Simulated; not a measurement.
**Run report: YMnO$_{3}$, single-point calculation (part 1 of 2)**

System: YMnO$_{3}$ (P6₃/mmc, 10 atoms in the cell).
Method: DFT PBE+U, scalar-relativistic, plane waves, PAW, Ueff = 1 eV on Mn atom 3 d; Ueff = 1 eV on Mn atom 4 d, spin-polarised.

The structure derives from an entry of the Crystallography Open Database. It belongs to a series of runs on one base structure; here: random orbitals: harmonics, high filling. Figures and captions count atoms from 1; the log counts them from 0 in places.

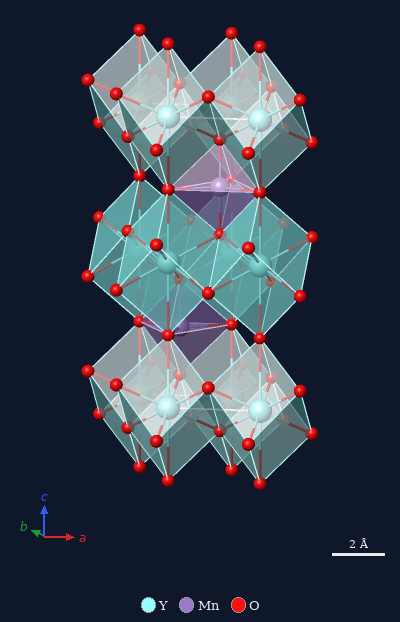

Fig. 1: The input geometry (polyhedral view of the cell of the calculation, seen slightly off an axis; polyhedra are completed across the faces of the cell). An atom can appear more than once, as a periodic image.

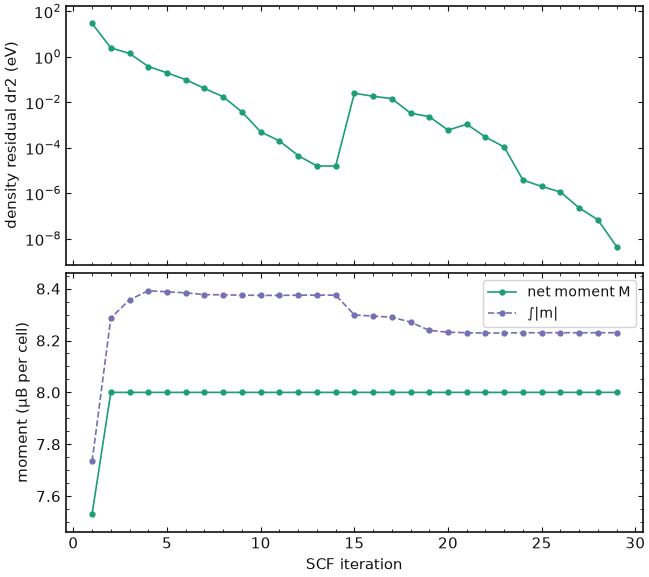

Fig. 2: Convergence of the self-consistent field: density residual dr2 and magnetic moment against the SCF iteration. The residual comes down, with one marked jump up, by a factor of about 1.5 × 10³, at step 15. The net moment goes from 7.5 to 8.0 μB per cell.

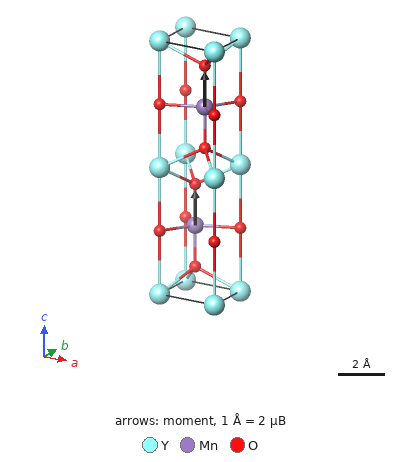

Fig. 3: Magnetic moments of the sites as black arrows (ball-and-stick view of the cell of the calculation, seen slightly off an axis); small moments hardly show. The run is collinear, so the axis drawn is arbitrary. Site moments: Mn3, Mn4 (3.17 μB). They are counted near the atoms and needn't add up to the moment of the cell. Atoms are counted from 1 in the order of the input.

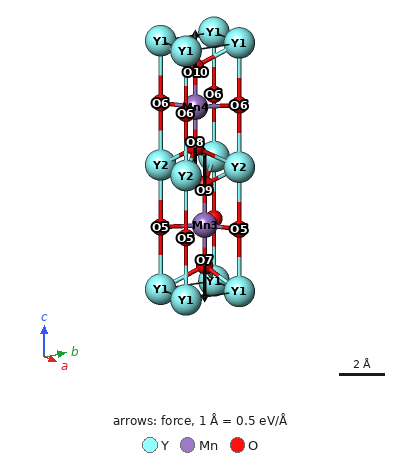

Fig. 4: Forces on the atoms as black arrows (ball-and-stick view of the cell of the calculation, seen slightly off an axis; atoms are numbered from 1 in the order of the input). The largest act on O7, O8, O9, O10 (0.85 eV/Å). The geometry is not a stationary point of this energy.

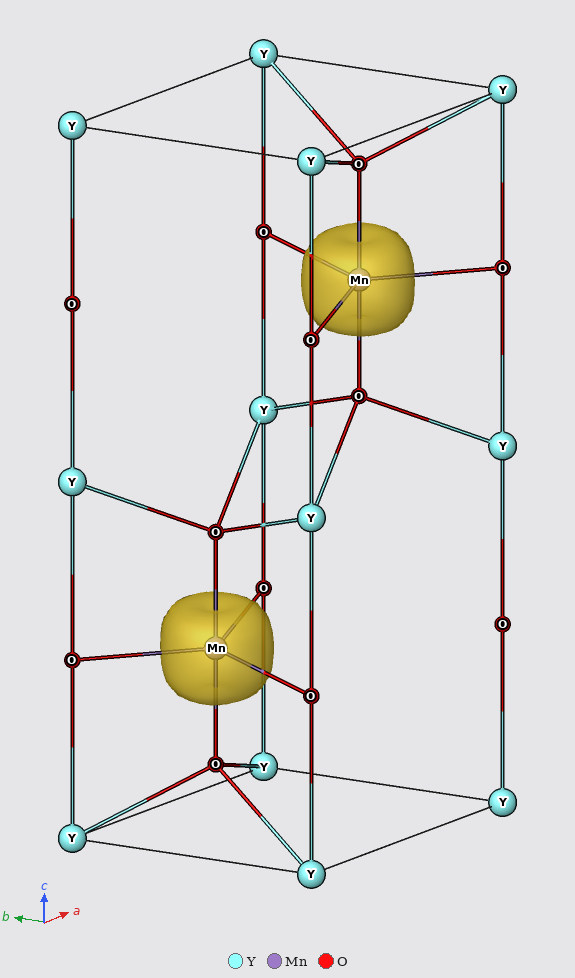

Fig. 5: Isosurface of the spin density at +0.3 e/Å³ (yellow), seen at an oblique angle. Sticks mark near contacts. The outline is the cell set on symmetry axes. The cell of the calculation (10 atoms) carries 8.0 μB net. Core electrons are frozen (PAW), so the fields are smoothed inside the atomic spheres.

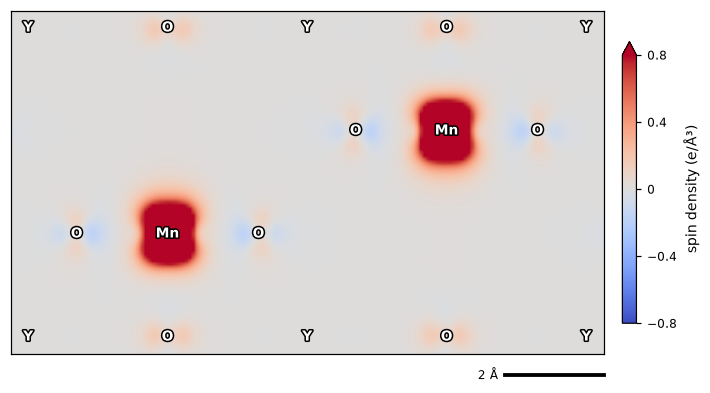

Fig. 6: Spin density on the (110) plane of the conventional cell. The cell of the calculation (10 atoms) carries 8.0 μB net.

The input and output of the run follow.

## The input
```yaml
crystal:
  lattice:
    - [3.63011209, 0.0, 0.0]
    - [-1.81505605, 3.14376929, 0.0]
    - [0.0, 0.0, 11.35349921]
  atoms:
    - { symbol: "Y", position: [0.0, 0.0, 0.0] }
    - { symbol: "Y", position: [0.0, 0.0, 0.5] }
    - { symbol: Mn, position: [0.3333333333, 0.6666666667, 0.25], spin: 4.0 }
    - { symbol: Mn, position: [0.6666666667, 0.3333333333, 0.75], spin: 4.0 }
    - { symbol: O, position: [0.0, 0.0, 0.25] }
    - { symbol: O, position: [0.0, 0.0, 0.75] }
    - { symbol: O, position: [0.3333333333, 0.6666666667, 0.08707] }
    - { symbol: O, position: [0.6666666667, 0.3333333333, 0.58707] }
    - { symbol: O, position: [0.3333333333, 0.6666666667, 0.41293] }
    - { symbol: O, position: [0.6666666667, 0.3333333333, 0.91293] }
basis:
  ecutwfc: 420
  ecutrho_ratio: 4
kpoints:
  mp_grid: { grid: [6, 6, 2] }
hamiltonian:
  xc: pbe
  hubbard:
    sites:
      - { site: 2, l: d, u_eff: 1.0, starting_ns: [{ spin: up, occupation_matrix: s2up }, { spin: down, occupation_matrix: s2down }] }
      - { site: 3, l: d, u_eff: 1.0, starting_ns: [{ spin: up, occupation_matrix: s3up }, { spin: down, occupation_matrix: s3down }] }
    occupation_matrices:
      s2up:
        matrix:
          - [0.97, 0.0, 0.0, 0.0, 0.0]
          - [0.0, 0.02, 0.0, 0.0, 0.0]
          - [0.0, 0.0, 0.97, 0.0, 0.0]
          - [0.0, 0.0, 0.0, 0.97, 0.0]
          - [0.0, 0.0, 0.0, 0.0, 0.97]
      s2down:
        matrix:
          - [0.02, 0.0, 0.0, 0.0, 0.0]
          - [0.0, 0.02, 0.0, 0.0, 0.0]
          - [0.0, 0.0, 0.02, 0.0, 0.0]
          - [0.0, 0.0, 0.0, 0.02, 0.0]
          - [0.0, 0.0, 0.0, 0.0, 0.02]
      s3up:
        matrix:
          - [0.97, 0.0, 0.0, 0.0, 0.0]
          - [0.0, 0.97, 0.0, 0.0, 0.0]
          - [0.0, 0.0, 0.97, 0.0, 0.0]
          - [0.0, 0.0, 0.0, 0.97, 0.0]
          - [0.0, 0.0, 0.0, 0.0, 0.02]
      s3down:
        matrix:
          - [0.02, 0.0, 0.0, 0.0, 0.0]
          - [0.0, 0.02, 0.0, 0.0, 0.0]
          - [0.0, 0.0, 0.02, 0.0, 0.0]
          - [0.0, 0.0, 0.0, 0.02, 0.0]
          - [0.0, 0.0, 0.0, 0.0, 0.02]
    ns_hold: { iters: 12 }
scf:
  occupations: { method: gaussian, width: 0.05 }
  lower_state_search: "off"
  max_iter: 150
output:
  forces: true
  stress: true
  eigenvalues: true
  populations: true
  hubbard: { sites: [{ site: 2, l: d }, { site: 3, l: d }] }
  write_density: true
  write_potential: true
  elf: true
  volumetric_format: npy
magnetization:
  spin_polarized: true
```

Launch command:
```bash
dft run input.yaml --threads 8 --pin off --max-ram 12288MiB --backend cpu --events-out ev --progress --plain --runs-dir out
```

## What the program printed
```
Warning: crystal.symmetry: narrowed to the stabiliser of the occupation matrices — unitary ops 24 → 4; lowered by the specified shells (site 2, l: d), (site 3, l: d); largest admitted image defect 3.0e-9, smallest excluded 7.1e-1 — at a splitting's scale: the group the occupation matrices' own texture admits
Y: projections on atomic orbitals take those of the free atom [Ar 3d10] 4s2 4p6 4d1 5s2, of charge +0.00 (hamiltonian.pseudopotentials.projection_atoms); the dataset's partial waves leave at most 3.7e-6 of an orbital's norm unspanned inside its sphere
Mn: projections on atomic orbitals take those of the free atom [Ne] 3s2 3p6 3d5 4s2, of charge +0.00 (hamiltonian.pseudopotentials.projection_atoms); the dataset's partial waves leave at most 9.0e-7 of an orbital's norm unspanned inside its sphere
O: projections on atomic orbitals take those of the free atom [He] 2s2 2p4, of charge +0.00 (hamiltonian.pseudopotentials.projection_atoms); the dataset's partial waves leave at most 1.9e-8 of an orbital's norm unspanned inside its sphere
Engine: dft, aarch64-unknown-linux-gnu
Pseudopotentials: kind: paw
Pseudopotential: Y, paw, valence charge 11, recommended cutoff 420 eV (normal), Y.paw
Pseudopotential: Mn, paw, valence charge 15, recommended cutoff 420 eV (normal), Mn.paw
Pseudopotential: O, paw, valence charge 6, recommended cutoff 420 eV (normal), O.paw
Functional definition: PBE
  parameter kappa = 0.804
  parameter beta = 0.06672455060314922
  exchange = pbe_x(kappa = kappa, mu = beta*pi^2/3)
  correlation = pbe_c(beta = beta)
Crystal: 10 atoms, lattice volume = 129.569 Å³
Basis set: ecut = 420 eV, 2485 PW (Γ), exchange–correlation on 50×50×160 points (8 copies of the dense FFT grid, shifted against one another)
Bands: 58, of which v1, the nominal top of the filled ones, is band 44 counted from 1 (43 counted from 0)
Symmetry: 4 space group operations
k-points: 26 of 72 (time reversal used)
Non-local potential: Y, projectors of the file, l = 0: 3, l = 1: 2, l = 2: 2, l = 3: 1
Non-local potential: Mn, projectors of the file, l = 0: 3, l = 1: 2, l = 2: 3, l = 3: 1
Non-local potential: O, projectors of the file, l = 0: 2, l = 1: 2, l = 2: 1
PAW form: soft (Blöchl's): semilocal exchange-correlation on the pseudo side does not see the compensation charge
PAW one-centre angular grid: Y, 590 points (default); XC on 64 Gauss nodes
PAW one-centre angular grid: Mn, 590 points (default); XC on 64 Gauss nodes
PAW one-centre angular grid: O, 110 points (default); XC on 64 Gauss nodes
Initial density: superposition of atomic densities (chi_scale 0.1, normalization cell, long waves kept (reshape's long-wave potential 0.00 eV rms))
Starting moments: Σ|m| = 8 μB on 2 of 10 sites
Initial wavefunctions: pseudopotential atomic-orbital guess
Functional: x = pbe(κ = 0.804, μ = 0.2195149727645171), c = pbe(β = 0.06672455060314922)
```

Cost: the run behind this (10 atoms in its input) took 18 s (wall time) on 8 threads of Arm Neoverse V2, with a peak memory of 0.85 GiB. The host was shared with other jobs. The program was a development build.
